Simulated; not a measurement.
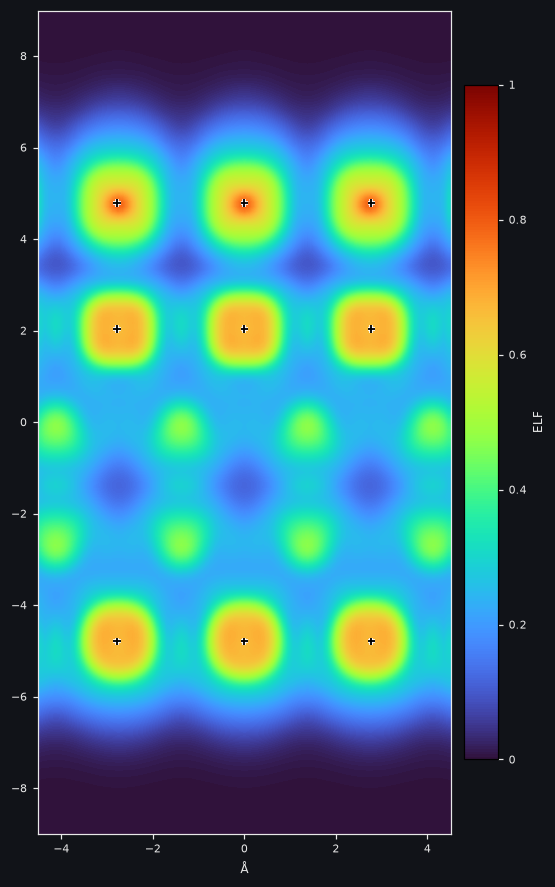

The electron localisation function on a plane through atoms (crosses mark nuclei in the plane).

Theory: DFT PBE+D3(BJ), scalar-relativistic, plane waves, PAW.

Candidates:
A. Te$_{2}$W (slab), a = 3.42 Å, b = 6.26 Å, c = 34.39 Å, α = 90.00°, β = 90.00°, γ = 90.00°. Changed on purpose from its base cell (strain along x -0.008, atoms relaxed).
B. PtSe$_{2}$, a = 3.77 Å, b = 3.77 Å, c = 4.82 Å, α = 90.00°, β = 90.00°, γ = 120.00°. Space group P-3m1.
C. Pt$_{4}$Au (slab), a = 2.78 Å, b = 2.78 Å, c = 25.80 Å, α = 90.00°, β = 90.00°, γ = 120.00°. Computed without spin polarisation.

Which system is this?

Candidate C: Pt$_{4}$Au on the (11̄0) plane of the calculation cell, a cut from vacuum to vacuum, which holds Pt and Au. Pt–Au (2.76 Å): the ELF is about 0.25 at the midpoint (no localised pair shows between them). Pt–Pt (2.78 Å): the ELF is about 0.30 at the midpoint: no localised pair shows between them.

Timing: 3 timed runs behind this (inputs of 3 to 6 atoms) needed 54 s to 1.7 min of wall time each, on 1 to 2 threads of various AMD EPYC, Arm Neoverse and Intel Xeon processors. The hosts were shared with other jobs. The program was a development build.
